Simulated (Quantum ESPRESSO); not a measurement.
## GaAs: single-point calculation (part 1 of 2)

GaAs (Pmm2, 2 atoms in the cell), computed with Kohn-Sham DFT of a periodic cell, PBE, SSSP 1.3 efficiency PBE, no spin polarisation (Quantum ESPRESSO 7.5).

The structure derives from a Materials Project entry. The volume is scaled by 0.96.

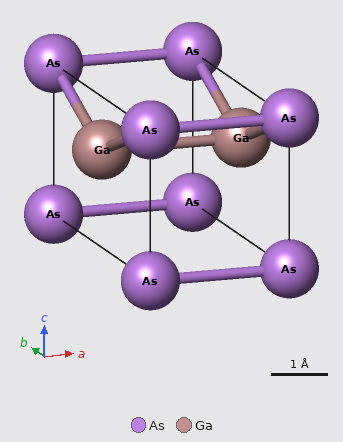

Fig. 1: The structure (ball-and-stick view of the cell of the calculation, seen slightly off an axis). An atom can appear more than once, as a periodic image.

The input:
```
&CONTROL
  calculation = 'scf'
  prefix = 'pwscf'
  outdir = './tmp'
  pseudo_dir = './pseudo'
  tprnfor = .true.
  tstress = .true.
  disk_io = 'nowf'
/
&SYSTEM
  ibrav = 0
  nat = 2
  ntyp = 2
  ecutwfc = 70
  ecutrho = 560
  nbnd = 15
  occupations = 'smearing'
  smearing = 'fd'
  degauss = 0.00367493
/
&ELECTRONS
  conv_thr = 4d-10
  electron_maxstep = 120
  mixing_beta = 0.5
/
ATOMIC_SPECIES
As    74.9216 As.pbe-n-rrkjus_psl.0.2.UPF
Ga    69.7230 Ga.pbe-dn-kjpaw_psl.1.0.0.UPF
CELL_PARAMETERS angstrom
   2.6389090681    0.0000000000    0.0000000000
   0.0000000000    5.1982601076    0.0000000000
   0.0000000000    0.0000000000    2.7839588380
ATOMIC_POSITIONS crystal
As     0.0000000000    0.0000000000    0.0006130000
Ga     0.0000000000    0.5000000000    0.6493870000
K_POINTS automatic
10 5 9 0 0 0
```

Hardware: 1 thread of AMD EPYC (Zen 4), 16 GiB of memory available, shared host.

Run as:
```bash
OMP_NUM_THREADS=1 pw.x -in pw.in > pw.out
```

Log:
```
This program is part of the open-source Quantum ESPRESSO suite
     for quantum simulation of materials; please cite
         "P. Giannozzi et al., J. Phys.:Condens. Matter 21 395502 (2009);
         "P. Giannozzi et al., J. Phys.:Condens. Matter 29 465901 (2017);
         "P. Giannozzi et al., J. Chem. Phys. 152 154105 (2020);
          URL
     in publications or presentations arising from this work. More details at

     file Ga.pbe-dn-kjpaw_psl.1.0.0.UPF: wavefunction(s)  4S renormalized
     Message from routine setup:
     using ibrav=0 with symmetry is DISCOURAGED, use correct ibrav instead

     G-vector sticks info
     --------------------
     sticks:   dense  smooth     PW     G-vecs:    dense   smooth      PW
     Sum        2177    1099    339                57655    20391    3433

     Using Slab Decomposition

     bravais-lattice index     =            0
     lattice parameter (alat)  =       4.9868  a.u.
     unit-cell volume          =     257.7163 (a.u.)^3
     number of atoms/cell      =            2
     number of atomic types    =            2
     number of electrons       =        18.00
     number of Kohn-Sham states=           15
     kinetic-energy cutoff     =      70.0000  Ry
     charge density cutoff     =     560.0000  Ry
     scf convergence threshold =      4.0E-10
     mixing beta               =       0.5000
     number of iterations used =            8  plain     mixing
     Exchange-correlation= SLA  PW   PBX  PBC
                           (   1   4   3   4   0   0   0)

     celldm(1)=   4.986815  celldm(2)=   0.000000  celldm(3)=   0.000000
     celldm(4)=   0.000000  celldm(5)=   0.000000  celldm(6)=   0.000000

     crystal axes: (cart. coord. in units of alat)
               a(1) = (   1.000000   0.000000   0.000000 )
               a(2) = (   0.000000   1.969852   0.000000 )
               a(3) = (   0.000000   0.000000   1.054966 )

     reciprocal axes: (cart. coord. in units 2 pi/alat)
               b(1) = (  1.000000  0.000000  0.000000 )
               b(2) = (  0.000000  0.507652  0.000000 )
               b(3) = (  0.000000  0.000000  0.947898 )

     PseudoPot. # 1 for As read from file:
     As.pbe-n-rrkjus_psl.0.2.UPF
     Pseudo is Ultrasoft + core correction, Zval =  5.0
     Generated using "atomic" code by A. Dal Corso  v.5.0.99 svn rev. 10869
     Using radial grid of 1209 points,  4 beta functions with:
                l(1) =   0
                l(2) =   0
                l(3) =   1
                l(4) =   1
     Q(r) pseudized with 0 coefficients

     PseudoPot. # 2 for Ga read from file:
     Ga.pbe-dn-kjpaw_psl.1.0.0.UPF
     Pseudo is Projector augmented-wave + core cor, Zval = 13.0
     Generated using "atomic" code by A. Dal Corso  v.5.1
     Shape of augmentation charge: PSQ
     Using radial grid of 1205 points,  6 beta functions with:
                l(1) =   0
                l(2) =   0
                l(3) =   1
                l(4) =   1
                l(5) =   2
                l(6) =   2
     Q(r) pseudized with 0 coefficients

     atomic species   valence    mass     pseudopotential
     As                5.00    74.92160     As( 1.00)
     Ga               13.00    69.72300     Ga( 1.00)

      4 Sym. Ops. (no inversion) found

   Cartesian axes

     site n.     atom                  positions (alat units)
         1        As     tau(   1) = (   0.0000000   0.0000000   0.0006467  )
         2        Ga     tau(   2) = (   0.0000000   0.9849260   0.6850811  )

     number of k points=    90  Fermi-Dirac smearing, width (Ry)=  0.0037
                       cart. coord. in units 2pi/alat
        k(    1) = (   0.0000000   0.0000000   0.0000000), wk =   0.0044444
        k(    2) = (   0.0000000   0.0000000   0.1053220), wk =   0.0088889
        k(    3) = (   0.0000000   0.0000000   0.2106440), wk =   0.0088889
        k(    4) = (   0.0000000   0.0000000   0.3159660), wk =   0.0088889
        k(    5) = (   0.0000000   0.0000000   0.4212880), wk =   0.0088889
        k(    6) = (   0.0000000   0.1015305   0.0000000), wk =   0.0088889
        k(    7) = (   0.0000000   0.1015305   0.1053220), wk =   0.0177778
        k(    8) = (   0.0000000   0.1015305   0.2106440), wk =   0.0177778
        k(    9) = (   0.0000000   0.1015305   0.3159660), wk =   0.0177778
        k(   10) = (   0.0000000   0.1015305   0.4212880), wk =   0.0177778
        k(   11) = (   0.0000000   0.2030609   0.0000000), wk =   0.0088889
        k(   12) = (   0.0000000   0.2030609   0.1053220), wk =   0.0177778
        k(   13) = (   0.0000000   0.2030609   0.2106440), wk =   0.0177778
        k(   14) = (   0.0000000   0.2030609   0.3159660), wk =   0.0177778
        k(   15) = (   0.0000000   0.2030609   0.4212880), wk =   0.0177778
        k(   16) = (   0.1000000   0.0000000   0.0000000), wk =   0.0088889
        k(   17) = (   0.1000000   0.0000000   0.1053220), wk =   0.0177778
        k(   18) = (   0.1000000   0.0000000   0.2106440), wk =   0.0177778
        k(   19) = (   0.1000000   0.0000000   0.3159660), wk =   0.0177778
        k(   20) = (   0.1000000   0.0000000   0.4212880), wk =   0.0177778
        k(   21) = (   0.1000000   0.1015305   0.0000000), wk =   0.0177778
        k(   22) = (   0.1000000   0.1015305   0.1053220), wk =   0.0355556
        k(   23) = (   0.1000000   0.1015305   0.2106440), wk =   0.0355556
        k(   24) = (   0.1000000   0.1015305   0.3159660), wk =   0.0355556
        k(   25) = (   0.1000000   0.1015305   0.4212880), wk =   0.0355556
        k(   26) = (   0.1000000   0.2030609   0.0000000), wk =   0.0177778
        k(   27) = (   0.1000000   0.2030609   0.1053220), wk =   0.0355556
        k(   28) = (   0.1000000   0.2030609   0.2106440), wk =   0.0355556
        k(   29) = (   0.1000000   0.2030609   0.3159660), wk =   0.0355556
        k(   30) = (   0.1000000   0.2030609   0.4212880), wk =   0.0355556
        k(   31) = (   0.2000000   0.0000000   0.0000000), wk =   0.0088889
        k(   32) = (   0.2000000   0.0000000   0.1053220), wk =   0.0177778
        k(   33) = (   0.2000000   0.0000000   0.2106440), wk =   0.0177778
        k(   34) = (   0.2000000   0.0000000   0.3159660), wk =   0.0177778
        k(   35) = (   0.2000000   0.0000000   0.4212880), wk =   0.0177778
        k(   36) = (   0.2000000   0.1015305   0.0000000), wk =   0.0177778
        k(   37) = (   0.2000000   0.1015305   0.1053220), wk =   0.0355556
        k(   38) = (   0.2000000   0.1015305   0.2106440), wk =   0.0355556
        k(   39) = (   0.2000000   0.1015305   0.3159660), wk =   0.0355556
        k(   40) = (   0.2000000   0.1015305   0.4212880), wk =   0.0355556
        k(   41) = (   0.2000000   0.2030609   0.0000000), wk =   0.0177778
        k(   42) = (   0.2000000   0.2030609   0.1053220), wk =   0.0355556
        k(   43) = (   0.2000000   0.2030609   0.2106440), wk =   0.0355556
        k(   44) = (   0.2000000   0.2030609   0.3159660), wk =   0.0355556
        k(   45) = (   0.2000000   0.2030609   0.4212880), wk =   0.0355556
        k(   46) = (   0.3000000   0.0000000   0.0000000), wk =   0.0088889
        k(   47) = (   0.3000000   0.0000000   0.1053220), wk =   0.0177778
        k(   48) = (   0.3000000   0.0000000   0.2106440), wk =   0.0177778
        k(   49) = (   0.3000000   0.0000000   0.3159660), wk =   0.0177778
        k(   50) = (   0.3000000   0.0000000   0.4212880), wk =   0.0177778
        k(   51) = (   0.3000000   0.1015305   0.0000000), wk =   0.0177778
        k(   52) = (   0.3000000   0.1015305   0.1053220), wk =   0.0355556
        k(   53) = (   0.3000000   0.1015305   0.2106440), wk =   0.0355556
        k(   54) = (   0.3000000   0.1015305   0.3159660), wk =   0.0355556
        k(   55) = (   0.3000000   0.1015305   0.4212880), wk =   0.0355556
        k(   56) = (   0.3000000   0.2030609   0.0000000), wk =   0.0177778
        k(   57) = (   0.3000000   0.2030609   0.1053220), wk =   0.0355556
        k(   58) = (   0.3000000   0.2030609   0.2106440), wk =   0.0355556
        k(   59) = (   0.3000000   0.2030609   0.3159660), wk =   0.0355556
        k(   60) = (   0.3000000   0.2030609   0.4212880), wk =   0.0355556
        k(   61) = (   0.4000000   0.0000000   0.0000000), wk =   0.0088889
        k(   62) = (   0.4000000   0.0000000   0.1053220), wk =   0.0177778
        k(   63) = (   0.4000000   0.0000000   0.2106440), wk =   0.0177778
        k(   64) = (   0.4000000   0.0000000   0.3159660), wk =   0.0177778
        k(   65) = (   0.4000000   0.0000000   0.4212880), wk =   0.0177778
        k(   66) = (   0.4000000   0.1015305   0.0000000), wk =   0.0177778
        k(   67) = (   0.4000000   0.1015305   0.1053220), wk =   0.0355556
        k(   68) = (   0.4000000   0.1015305   0.2106440), wk =   0.0355556
        k(   69) = (   0.4000000   0.1015305   0.3159660), wk =   0.0355556
        k(   70) = (   0.4000000   0.1015305   0.4212880), wk =   0.0355556
        k(   71) = (   0.4000000   0.2030609   0.0000000), wk =   0.0177778
        k(   72) = (   0.4000000   0.2030609   0.1053220), wk =   0.0355556
        k(   73) = (   0.4000000   0.2030609   0.2106440), wk =   0.0355556
        k(   74) = (   0.4000000   0.2030609   0.3159660), wk =   0.0355556
        k(   75) = (   0.4000000   0.2030609   0.4212880), wk =   0.0355556
        k(   76) = (  -0.5000000   0.0000000   0.0000000), wk =   0.0044444
        k(   77) = (  -0.5000000   0.0000000   0.1053220), wk =   0.0088889
        k(   78) = (  -0.5000000   0.0000000   0.2106440), wk =   0.0088889
        k(   79) = (  -0.5000000   0.0000000   0.3159660), wk =   0.0088889
        k(   80) = (  -0.5000000   0.0000000   0.4212880), wk =   0.0088889
        k(   81) = (  -0.5000000   0.1015305   0.0000000), wk =   0.0088889
        k(   82) = (  -0.5000000   0.1015305   0.1053220), wk =   0.0177778
        k(   83) = (  -0.5000000   0.1015305   0.2106440), wk =   0.0177778
        k(   84) = (  -0.5000000   0.1015305   0.3159660), wk =   0.0177778
        k(   85) = (  -0.5000000   0.1015305   0.4212880), wk =   0.0177778
        k(   86) = (  -0.5000000   0.2030609   0.0000000), wk =   0.0088889
        k(   87) = (  -0.5000000   0.2030609   0.1053220), wk =   0.0177778
        k(   88) = (  -0.5000000   0.2030609   0.2106440), wk =   0.0177778
        k(   89) = (  -0.5000000   0.2030609   0.3159660), wk =   0.0177778
        k(   90) = (  -0.5000000   0.2030609   0.4212880), wk =   0.0177778

     Dense  grid:    57655 G-vectors     FFT dimensions: (  40,  75,  40)

     Smooth grid:    20391 G-vectors     FFT dimensions: (  27,  54,  30)

     Initial potential from superposition of free atoms

     starting charge      17.9968, renormalised to      18.0000
     Starting wfcs are   13 randomized atomic wfcs +    2 random wfcs

     Self-consistent Calculation

     iteration #  1     ecut=    70.00 Ry     beta= 0.50
     Davidson diagonalization with overlap
     ethr =  1.00E-02,  avg # of iterations =  5.6

     Threshold (ethr) on eigenvalues was too large:
     Diagonalizing with lowered threshold

     Davidson diagonalization with overlap
     c_bands:  1 eigenvalues not converged
     ethr =  4.41E-05,  avg # of iterations = 12.8

     total energy              =    -296.11043696 Ry
     estimated scf accuracy    <       0.00904948 Ry

     iteration #  2     ecut=    70.00 Ry     beta= 0.50
     Davidson diagonalization with overlap
     ethr =  5.03E-05,  avg # of iterations =  1.3

     total energy              =    -296.11139376 Ry
     estimated scf accuracy    <       0.00123901 Ry

     iteration #  3     ecut=    70.00 Ry     beta= 0.50
     Davidson diagonalization with overlap
     ethr =  6.88E-06,  avg # of iterations =  6.8

     total energy              =    -296.11281971 Ry
     estimated scf accuracy    <       0.00220444 Ry

     iteration #  4     ecut=    70.00 Ry     beta= 0.50
     Davidson diagonalization with overlap
     ethr =  6.88E-06,  avg # of iterations =  1.4

     total energy              =    -296.11222591 Ry
     estimated scf accuracy    <       0.00329286 Ry

     iteration #  5     ecut=    70.00 Ry     beta= 0.50
     Davidson diagonalization with overlap
     ethr =  6.88E-06,  avg # of iterations =  2.0

     total energy              =    -296.11219628 Ry
     estimated scf accuracy    <       0.00074164 Ry

     iteration #  6     ecut=    70.00 Ry     beta= 0.50
     Davidson diagonalization with overlap
     ethr =  4.12E-06,  avg # of iterations =  2.1

     total energy              =    -296.11233370 Ry
     estimated scf accuracy    <       0.00000415 Ry

     iteration #  7     ecut=    70.00 Ry     beta= 0.50
     Davidson diagonalization with overlap
     ethr =  2.31E-08,  avg # of iterations =  9.4

     total energy              =    -296.11236008 Ry
     estimated scf accuracy    <       0.00004638 Ry

     iteration #  8     ecut=    70.00 Ry     beta= 0.50
     Davidson diagonalization with overlap
     ethr =  2.31E-08,  avg # of iterations =  4.4

     total energy              =    -296.11236511 Ry
     estimated scf accuracy    <       0.00000004 Ry

     iteration #  9     ecut=    70.00 Ry     beta= 0.50
     Davidson diagonalization with overlap
     ethr =  2.39E-10,  avg # of iterations =  5.6

     total energy              =    -296.11236514 Ry
     estimated scf accuracy    <       0.00000008 Ry

     iteration # 10     ecut=    70.00 Ry     beta= 0.50
     Davidson diagonalization with overlap
     ethr =  2.39E-10,  avg # of iterations =  4.8

     total energy              =    -296.11236515 Ry
     estimated scf accuracy    <       0.00000008 Ry

     iteration # 11     ecut=    70.00 Ry     beta= 0.50
     Davidson diagonalization with overlap
     ethr =  2.39E-10,  avg # of iterations =  2.0

     total energy              =    -296.11236516 Ry
     estimated scf accuracy    <          2.5E-09 Ry

     iteration # 12     ecut=    70.00 Ry     beta= 0.50
     Davidson diagonalization with overlap
     ethr =  1.37E-11,  avg # of iterations =  6.7

     total energy              =    -296.11236516 Ry
     estimated scf accuracy    <       0.00000001 Ry

     iteration # 13     ecut=    70.00 Ry     beta= 0.50
     Davidson diagonalization with overlap
     ethr =  1.37E-11,  avg # of iterations =  2.0

     total energy              =    -296.11236516 Ry
     estimated scf accuracy    <          2.6E-09 Ry

     iteration # 14     ecut=    70.00 Ry     beta= 0.50
     Davidson diagonalization with overlap
     ethr =  1.37E-11,  avg # of iterations =  3.6

     End of self-consistent calculation

          k = 0.0000 0.0000 0.0000 (  2541 PWs)   bands (ev):

    -6.0673  -5.9591  -5.6689  -5.5938  -5.5365  -4.9238   1.2704   3.3602
    13.1226  14.9778  16.3658  17.0342  19.2917  20.5768  21.2124

          k = 0.0000 0.0000 0.1053 (  2548 PWs)   bands (ev):

    -6.0495  -5.9247  -5.6914  -5.5923  -5.5492  -4.7148   1.4832   3.6008
    10.8804  15.1606  16.1151  16.4396  19.6825  21.0879  21.3075

          k = 0.0000 0.0000 0.2106 (  2550 PWs)   bands (ev):

    -6.0163  -5.8350  -5.7470  -5.5886  -5.5810  -4.0911   2.1079   4.3042
     7.7370  13.2857  14.7443  15.6756  20.0388  20.5371  22.0501

          k = 0.0000 0.0000 0.3160 (  2552 PWs)   bands (ev):

    -5.9900  -5.8082  -5.7309  -5.6170  -5.5843  -3.1154   2.9196   5.2753
     5.3983  10.2473  12.4753  16.3923  20.5536  21.5206  22.8323

          k = 0.0000 0.0000 0.4213 (  2580 PWs)   bands (ev):

    -5.9762  -5.8470  -5.6631  -5.6403  -5.5815  -2.1061   2.3856   5.4416
     6.5877   7.6991  10.5552  16.9876  21.6483  22.5473  23.2354

          k = 0.0000 0.1015 0.0000 (  2544 PWs)   bands (ev):

    -6.0647  -5.9386  -5.6706  -5.5939  -5.5365  -4.8538   0.2836   4.8943
    13.1286  14.2052  15.0419  17.2016  19.3268  20.3524  20.7754

          k = 0.0000 0.1015 0.1053 (  2557 PWs)   bands (ev):

    -6.0468  -5.9083  -5.6960  -5.5924  -5.5492  -4.6380   0.5116   5.1106
    10.9486  14.1385  15.2221  16.1687  19.9135  20.5648  21.0080

          k = 0.0000 0.1015 0.2106 (  2554 PWs)   bands (ev):

    -6.0140  -5.8257  -5.7534  -5.5887  -5.5810  -4.0066   1.1923   5.6824
     7.8822  12.3156  14.7557  15.7287  18.6036  21.0495  21.6685

          k = 0.0000 0.1015 0.3160 (  2556 PWs)   bands (ev):

    -5.9886  -5.8180  -5.7222  -5.6170  -5.5844  -3.0323   2.2583   4.8768
     6.9843   9.4785  13.5036  16.4308  18.0323  22.0191  22.5911

          k = 0.0000 0.1015 0.4213 (  2563 PWs)   bands (ev):

    -5.9754  -5.8556  -5.6570  -5.6403  -5.5816  -2.0350   2.5234   4.3065
     6.5898   8.5331  11.7668  17.0097  18.9158  21.8548  23.2656

          k = 0.0000 0.2031 0.0000 (  2538 PWs)   bands (ev):

    -6.0621  -5.9062  -5.6735  -5.5941  -5.5365  -4.7170  -0.6437   7.5042
    10.8809  13.2585  15.1539  17.6889  18.4955  20.1996  20.5221

          k = 0.0000 0.2031 0.1053 (  2553 PWs)   bands (ev):

    -6.0437  -5.8809  -5.7045  -5.5926  -5.5492  -4.4914  -0.4088   7.6764
    10.6866  11.5201  15.3290  15.3890  20.0592  20.4451  21.1620

          k = 0.0000 0.2031 0.2106 (  2557 PWs)   bands (ev):

    -6.0107  -5.8068  -5.7678  -5.5888  -5.5810  -3.8496   0.3003   7.5421
     8.4942  11.2657  12.6286  15.8200  20.1700  21.1576  21.2782

          k = 0.0000 0.2031 0.3160 (  2557 PWs)   bands (ev):

    -5.9865  -5.8318  -5.7102  -5.6170  -5.5845  -2.8815   1.4785   5.0238
     7.8639  10.1147  12.9211  16.4957  17.8102  20.5012  22.2366

          k = 0.0000 0.2031 0.4213 (  2554 PWs)   bands (ev):

    -5.9741  -5.8690  -5.6474  -5.6403  -5.5817  -1.9104   2.8362   3.3618
     5.6969  10.8134  13.3501  16.6527  17.0462  18.4939  23.3061
```

The PBE single point behind this (2 atoms in its input) took 55 s on one thread of AMD EPYC 9R14 (Zen 4). The machine was shared, so the time is rough.
